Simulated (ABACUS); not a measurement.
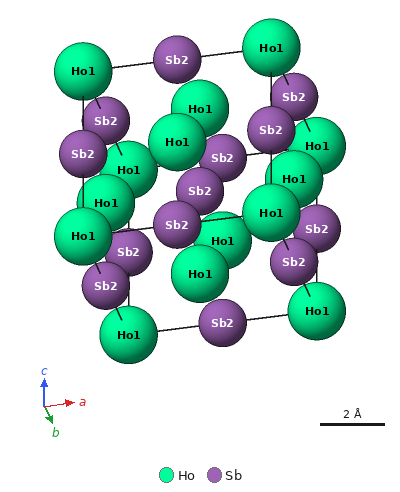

*The input geometry (spheres-only view of the cell 4 times as large as that of the calculation, set on its symmetry axes, seen at an oblique angle; atoms are numbered from 1 in the order of the input).*

## HoSb: geometry relaxation (part 1 of 2)

- system: HoSb (Fm-3m, 2 atoms in the cell)
- method: Kohn-Sham DFT of a periodic cell, PBE, PseudoDojo NC SR 0.4.1 PBE standard, lanthanides 3+ (f in core), no spin polarisation (ABACUS 3.10.1)

The structure derives from an entry of the Crystallography Open Database.

Input file
```python
"""Relaxation by an ASE optimiser with ABACUS as a small file-based calculator."""
import re
import subprocess
import numpy as np
from ase.calculators.calculator import Calculator, all_changes
from ase.filters import FrechetCellFilter
from ase.io import read
from ase.optimize import BFGS
from ase.stress import full_3x3_to_voigt_6_stress
from ase.units import Bohr, GPa

atoms = read("POSCAR")
atoms = atoms[(-atoms.numbers).argsort(kind="stable")]  # ABACUS lists atoms element by element
pseudo = {'Ho': 'Ho.upf', 'Sb': 'Sb.upf'}
orbital = {'Ho': 'Ho_confined-atom_8au_2s1p1d.orb', 'Sb': 'Sb_confined-atom_8au_1s1p1d.orb'}
magmoms = None
kmesh = [7, 7, 7]
params = {
    'suffix': 'HoSb',
    'calculation': 'scf',
    'basis_type': 'lcao',
    'pseudo_dir': './',
    'orbital_dir': './',
    'symmetry': 1,
    'dft_functional': 'pbe',
    'ecutwfc': 100,
    'pseudo_rcut': 10,
    'nspin': 1,
    'nbands': 17,
    'ks_solver': 'genelpa',
    'smearing_method': 'fd',
    'smearing_sigma': 0.00367493,
    'scf_thr': 1e-07,
    'scf_nmax': 100,
    'mixing_type': 'broyden',
    'mixing_beta': 0.7,
    'cal_force': 1,
    'cal_stress': 1,
    'out_mul': 1,
}


def write_input(atoms):
    symbols = atoms.get_chemical_symbols()
    elements = list(dict.fromkeys(symbols))
    lines = ["ATOMIC_SPECIES"] + [f"{e} {atoms.get_masses()[symbols.index(e)]:.4f} {pseudo[e]}" for e in elements]
    if orbital:
        lines += ["", "NUMERICAL_ORBITAL"] + [orbital[e] for e in elements]
    lines += ["", "LATTICE_CONSTANT", f"{1 / Bohr:.10f}", "", "LATTICE_VECTORS"]
    lines += [" ".join(f"{x:.10f}" for x in v) for v in atoms.cell]
    lines += ["", "ATOMIC_POSITIONS", "Direct"]
    for e in elements:
        lines += ["", e, "0.0", str(symbols.count(e))]
        for i, p in enumerate(atoms.get_scaled_positions(wrap=False)):
            if symbols[i] == e:
                mag = "" if magmoms is None else " mag " + " ".join(str(x) for x in (magmoms[i] if isinstance(magmoms[i], list) else [magmoms[i]]))
                lines.append(" ".join(f"{x:.10f}" for x in p) + " 1 1 1" + mag)
    open("STRU", "w").write("\n".join(lines) + "\n")
    open("KPT", "w").write("K_POINTS\n0\nGamma\n%d %d %d 0 0 0\n" % tuple(kmesh))
    open("INPUT", "w").write("INPUT_PARAMETERS\n" + "".join(f"{k:<20s}{v}\n" for k, v in params.items()))


class Abacus(Calculator):
    implemented_properties = ["energy", "free_energy", "forces", "stress"]

    def calculate(self, atoms=None, properties=("energy",), system_changes=all_changes):
        super().calculate(atoms, properties, system_changes)
        write_input(self.atoms)
        subprocess.run(['mpirun', '-np', '4', 'abacus'], check=True)
        log = open("OUT.HoSb/running_scf.log").read()
        if "charge density convergence is achieved" not in log:
            raise RuntimeError("SCF not converged")
        rows = lambda title, n: np.array([l.split()[-3:] for l in log.split(title)[-1].split("\n")[2:2 + n]], float)
        energy = float(re.findall(r"FINAL_ETOT_IS (\S+)", log)[-1])
        stress = -rows("TOTAL-STRESS", 3) / 10 * GPa  # ABACUS prints kbar, compression positive
        self.results = dict(energy=energy, free_energy=energy, forces=rows("TOTAL-FORCE", len(self.atoms)), stress=full_3x3_to_voigt_6_stress(stress))


atoms.calc = Abacus()
opt = BFGS(FrechetCellFilter(atoms), logfile="opt.log", trajectory="relax.traj")
print("optimiser converged:", opt.run(fmax=0.01, steps=60))
```

File POSCAR
```
HoSb
1.0
    0.0000000000      3.0650000000      3.0650000000
    3.0650000000      0.0000000000      3.0650000000
    3.0650000000      3.0650000000      0.0000000000
Ho Sb
1 1
Direct
    0.0000000000      0.0000000000      0.0000000000
    0.5000000000      0.5000000000      0.5000000000
```

File INPUT
```
INPUT_PARAMETERS
suffix              HoSb
calculation         scf
basis_type          lcao
pseudo_dir          ./
orbital_dir         ./
symmetry            1
dft_functional      pbe
ecutwfc             100
pseudo_rcut         10
nspin               1
nbands              17
ks_solver           genelpa
smearing_method     fd
smearing_sigma      0.00367493
scf_thr             1e-07
scf_nmax            100
mixing_type         broyden
mixing_beta         0.7
cal_force           1
cal_stress          1
out_mul             1
```

File STRU
```
ATOMIC_SPECIES
Ho 164.9303 Ho.upf
Sb 121.7600 Sb.upf

NUMERICAL_ORBITAL
Ho_confined-atom_8au_2s1p1d.orb
Sb_confined-atom_8au_1s1p1d.orb

LATTICE_CONSTANT
1.8897261258

LATTICE_VECTORS
-0.0000000000 3.0531946098 3.0531946098
3.0531946098 -0.0000000000 3.0531946098
3.0531946098 3.0531946098 0.0000000000

ATOMIC_POSITIONS
Direct

Ho
0.0
1
0.0000000000 0.0000000000 -0.0000000000 1 1 1

Sb
0.0
1
0.5000000000 0.5000000000 0.5000000000 1 1 1
```

File KPT
```
K_POINTS
0
Gamma
7 7 7 0 0 0
```

Run on 4 threads of AMD EPYC (Zen 5), 16 GiB of memory available, shared host.

Launch command:
```bash
OMP_NUM_THREADS=1 python run_abacus.py > log
```

Log
```
ABACUS v3.10.1

               Atomic-orbital Based Ab-initio Computation at UStc

 ------------------------------------------------------------------------------------

 READING GENERAL INFORMATION
                           global_out_dir = OUT.HoSb/
                           global_in_card = INPUT
                               pseudo_dir = ./
                              orbital_dir = ./
                                    DSIZE = 4
                                    GSIZE = 1

 READING UNITCELL INFORMATION
                                    ntype = 2
                  lattice constant (Bohr) = 1.88973
              lattice constant (Angstrom) = 1

 READING ATOM TYPE 1
                               atom label = Ho
                      L=0, number of zeta = 2
                      L=1, number of zeta = 1
                      L=2, number of zeta = 1
             number of atom for this type = 1

 READING ATOM TYPE 2
                               atom label = Sb
                      L=0, number of zeta = 1
                      L=1, number of zeta = 1
                      L=2, number of zeta = 1
             number of atom for this type = 1

                        TOTAL ATOM NUMBER = 2
DIRECT COORDINATES
    atom                   x                   y                   z     mag                  vx                  vy                  vz
taud_Ho1            0.0000000000        0.0000000000        0.0000000000  0.0000        0.0000000000        0.0000000000        0.0000000000
taud_Sb1            0.5000000000        0.5000000000        0.5000000000  0.0000        0.0000000000        0.0000000000        0.0000000000

                          Volume (Bohr^3) = 384.14
                             Volume (A^3) = 56.9237

 Lattice vectors: (Cartesian coordinate: in unit of a_0)
                   -0            +3.05319            +3.05319
             +3.05319                  -0            +3.05319
             +3.05319            +3.05319                  +0
 Reciprocal vectors: (Cartesian coordinate: in unit of 2 pi/a_0)
            -0.163763           +0.163763           +0.163763
            +0.163763           -0.163763           +0.163763
            +0.163763           +0.163763           -0.163763
 The esolver type has been set to : ksdft_lcao

                PAO radial cut off (Bohr) = 10

 Read in pseudopotential file is Ho.upf
                     pseudopotential type = NC
          exchange-correlation functional = PBE
                 nonlocal core correction = 1
                        valence electrons = 11
                                     lmax = 3
                           number of zeta = 4
                     number of projectors = 7
                           L of projector = 0
                           L of projector = 0
                           L of projector = 1
                           L of projector = 1
                           L of projector = 2
                           L of projector = 2
                           L of projector = 3
                PAO radial cut off (Bohr) = 10

 Read in pseudopotential file is Sb.upf
                     pseudopotential type = NC
          exchange-correlation functional = PBE
                 nonlocal core correction = 1
                        valence electrons = 15
                                     lmax = 2
                           number of zeta = 3
                     number of projectors = 6
                           L of projector = 0
                           L of projector = 0
                           L of projector = 1
                           L of projector = 1
                           L of projector = 2
                           L of projector = 2
     initial pseudo atomic orbital number = 19

 SETUP THE ELECTRONS NUMBER
            electron number of element Ho = 11
      total electron number of element Ho = 11
            electron number of element Sb = 15
      total electron number of element Sb = 15
            AUTOSET number of electrons:  = 26
                           occupied bands = 13
                                   NLOCAL = 19
                                   NBANDS = 17
                                   NBANDS = 17
                                   NLOCAL = 19

%%%%%%%%%%%%%%%%%%%%%%%%%%%%%%%%%%%%%%%%%%%%%%%%%%%%%%%%%%%%%%%%%%%%%%%%%%%%%%%%%%%%%%%%%%%%%%%%%%%%%%%%%%
 Warning: the number of valence electrons in pseudopotential > 5 for Sb: [Kr] 4d10 5s2 5p3
 Pseudopotentials with additional electrons can yield (more) accurate outcomes, but may be less efficient.
 If you're confident that your chosen pseudopotential is appropriate, you can safely ignore this warning.
%%%%%%%%%%%%%%%%%%%%%%%%%%%%%%%%%%%%%%%%%%%%%%%%%%%%%%%%%%%%%%%%%%%%%%%%%%%%%%%%%%%%%%%%%%%%%%%%%%%%%%%%%%

 SETUP THE PLANE WAVE BASIS
 energy cutoff for charge/potential (unit:Ry) = 400
            fft grid for charge/potential = [ 54, 54, 54 ]
                        fft grid division = [ 2, 2, 2 ]
        big fft grid for charge/potential = [ 27, 27, 27 ]
                                     nbxx = 5103
                                     nrxx = 40824

 SETUP PLANE WAVES FOR CHARGE/POTENTIAL
                    number of plane waves = 51733
                         number of sticks = 1813

 PARALLEL PW FOR CHARGE/POTENTIAL
     PROC   COLUMNS(POT)             PW
        1            453          12932
        2            453          12932
        3            453          12932
        4            454          12937
 --------------- sum -------------------
        4           1813          51733
                            number of |g| = 450
                                  max |g| = 36.1511
                                  min |g| = 0.0804549

----------- Double Check Mixing Parameters Begin ------------
mixing_type: broyden
mixing_beta: 0.7
mixing_gg0: 1
mixing_gg0_min: 0.1
mixing_ndim: 8
----------- Double Check Mixing Parameters End ------------

 LATTICE VECTORS: (CARTESIAN COORDINATE: IN UNIT OF A0)
                   -0            +3.05319            +3.05319
             +3.05319                  -0            +3.05319
             +3.05319            +3.05319                  +0
                       right hand lattice = 1
                                   NORM_A = 4.31787
                                   NORM_B = 4.31787
                                   NORM_C = 4.31787
                           ALPHA (DEGREE) = 60
                           BETA  (DEGREE) = 60
                           GAMMA (DEGREE) = 60

 The lattice vectors have been changed (STRU_SIMPLE.cif)

(for optimal symmetric configuration:)
                             BRAVAIS TYPE = 3
                     BRAVAIS LATTICE NAME = 03. Cubic F (face-centered)
                                    ibrav = 3
                                    IBRAV = 3
                                  BRAVAIS = FACE CENTERED CUBIC
                       LATTICE CONSTANT A = 6.10639
Original cell was already a primitive cell.
                        ROTATION MATRICES = 48
              PURE POINT GROUP OPERATIONS = 48
                   SPACE GROUP OPERATIONS = 48
                              POINT GROUP = O_h
               POINT GROUP IN SPACE GROUP = O_h

 SETUP K-POINTS
                                    nspin = 1
                   Input type of k points = Monkhorst-Pack(Gamma)
                                   nkstot = 343
                       right hand lattice = 1
(for reciprocal lattice: )
                             BRAVAIS TYPE = 2
                     BRAVAIS LATTICE NAME = 02. Cubic I (body-centered)
                                    ibrav = 2
                       right hand lattice = 1
(for k-lattice: )
                             BRAVAIS TYPE = 2
                     BRAVAIS LATTICE NAME = 02. Cubic I (body-centered)
                                    ibrav = 2
                       right hand lattice = 1
                        ROTATION MATRICES = 48
                               nkstot_ibz = 20
K-POINTS REDUCTION ACCORDING TO SYMMETRY
     IBZ    DIRECT_X    DIRECT_Y    DIRECT_Z  WEIGHT  ibz2bz
       1  0.00000000  0.00000000  0.00000000  0.0029       0
       2  0.14285714  0.14285714  0.14285714  0.0233       1
       3  0.28571429  0.28571429  0.28571429  0.0233       2
       4  0.42857143  0.42857143  0.42857143  0.0233       3
       5  0.14285714  0.14285714  0.00000000  0.0175       8
       6  0.28571429  0.14285714  0.28571429  0.0700       9
       7  0.42857143  0.28571429  0.42857143  0.0700      10
       8 -0.42857143  0.42857143  0.42857143  0.0700      11
       9  0.42857143  0.28571429  0.28571429  0.0700      12
      10  0.28571429  0.14285714  0.14285714  0.0350      13
      11  0.28571429  0.28571429  0.00000000  0.0175      16
      12  0.42857143  0.42857143  0.14285714  0.0700      17
      13 -0.28571429  0.42857143  0.42857143  0.0700      18
      14 -0.42857143  0.28571429  0.28571429  0.0350      19
      15  0.42857143  0.42857143  0.00000000  0.0175      24
      16 -0.14285714  0.42857143  0.42857143  0.0350      25
      17  0.42857143  0.28571429  0.14285714  0.0700      66
      18 -0.42857143  0.42857143  0.28571429  0.1399      67
      19 -0.42857143  0.42857143  0.14285714  0.0700      74
      20 -0.28571429  0.42857143  0.28571429  0.0700      75

                               nkstot now = 20
[... K-POINTS DIRECT COORDINATES: 20 rows ...]

           k-point number in this process = 20
       minimum distributed K point number = 20
[... stars of the k points ...]

[... K-POINTS CARTESIAN COORDINATES: 20 rows ...]

[... K-POINTS DIRECT COORDINATES: 20 rows ...]

 SETUP PLANE WAVES FOR WAVE FUNCTIONS
     energy cutoff for wavefunc (unit:Ry) = 100
              fft grid for wave functions = [ 54, 54, 54 ]
                    number of plane waves = 7991
                         number of sticks = 517

 PARALLEL PW FOR WAVE FUNCTIONS
     PROC   COLUMNS(POT)             PW
        1            129           1998
        2            129           1998
        3            130           1999
        4            129           1996
 --------------- sum -------------------
        4            517           7991

 SET NONLOCAL PSEUDOPOTENTIAL PROJECTORS
 SET NONLOCAL PSEUDOPOTENTIAL PROJECTORS
 max number of nonlocal projetors among all species is 7

 -------------------------------------------
 SELF-CONSISTENT
 -------------------------------------------

 SETUP SEARCHING RADIUS FOR PROGRAM TO SEARCH ADJACENT ATOMS
                  longest orb rcut (Bohr) = 8
   longest nonlocal projector rcut (Bohr) = 2.54
                     search radius (Bohr) = 21.1
              searching radius is (Bohr)) = 21.1
         searching radius unit is (Bohr)) = 1.89
                         PeriodicBoundary = 1
                        Radius(unit:lat0) = 11.2
                                   glayer = [ 5, 5, 5 ]
                             glayer_minus = [ 4, 4, 4 ]

Find the coordinate range of the input atom(unit:lat0).
                                  min_tau = [ -24.4, -24.4, -24.4 ]
                                  max_tau = [ 27.5, 27.5, 27.5 ]
                                BoxNumber = [ 9, 9, 9 ]

 SETUP EXTENDED REAL SPACE GRID FOR GRID INTEGRATION
                          real space grid = [ 54, 54, 54 ]
                 big cell numbers in grid = [ 27, 27, 27 ]
             meshcell numbers in big cell = [ 2, 2, 2 ]
                        extended fft grid = [ 33, 33, 33 ]
                dimension of extened grid = [ 94, 94, 94 ]
                            UnitCellTotal = 125
              Atom number in sub-FFT-grid = 2
    Local orbitals number in sub-FFT-grid = 19
                                ParaV.nnr = 6250
                                 init_chg = atomic

 LCAO ALGORITHM --------------- ION=   1  ELEC=   1--------------------------------

 Density error is 0.0499551734502
----------------------------------------------------------
     Energy           Rydberg                 eV
----------------------------------------------------------
 E_KohnSham     -270.3070931206      -3677.7166762567
 E_Harris       -269.1573501867      -3662.0736211201
 E_Fermi        0.8061518892         10.9682591469
----------------------------------------------------------

 LCAO ALGORITHM --------------- ION=   1  ELEC=   2--------------------------------

 Density error is 0.00923119761754
```

The PBE cell relaxation behind this (2 atoms in its input) took 6 s of wall time on 4 MPI ranks of AMD EPYC 9R45 (Zen 5). The machine was shared with other jobs.
